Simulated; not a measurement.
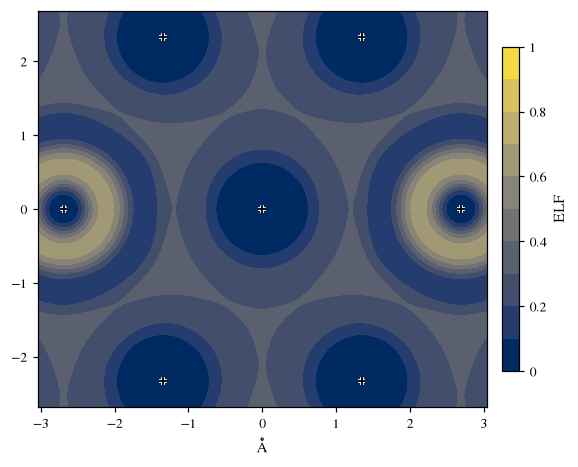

The ELF on a plane through atoms (crosses mark nuclei in the plane).

These are results of an electronic-structure code, Kohn-Sham DFT of a periodic cell, LDA, built-in PAW, not measurements.

Candidates:
A. Al₂O₃, a = 4.80 Å, b = 4.80 Å, c = 13.39 Å, α = 90.00°, β = 90.00°, γ = 120.00°. Space group R-3; a structure from a database of computed crystals, not necessarily the ambient phase; computed pressure about −4 GPa in this cell.
B. TiZn₃, a = 3.81 Å, b = 3.81 Å, c = 3.81 Å, α = 90.00°, β = 90.00°, γ = 90.00°. Space group Pm-3m; a structure from a database of computed crystals, not necessarily the ambient phase.

### Which candidate gave the map?

Candidate B: TiZn₃ on the (111) plane of the conventional cell, which holds Zn and Ti. Zn–Zn (2.69 Å): the ELF is about 0.30 at the midpoint. Ti–Zn (2.69 Å): the ELF is about 0.25 at the midpoint (no localised pair shows between them).

Wall time of the runs: LDA band structure (10 atoms), 4.6 s on 4 threads of Arm Neoverse V1; LDA cell relaxation (4 atoms), 6.6 s on 2 threads of Arm Neoverse V2. Each time covers all that its run computed. The hosts were shared with other jobs. The program was a development build.
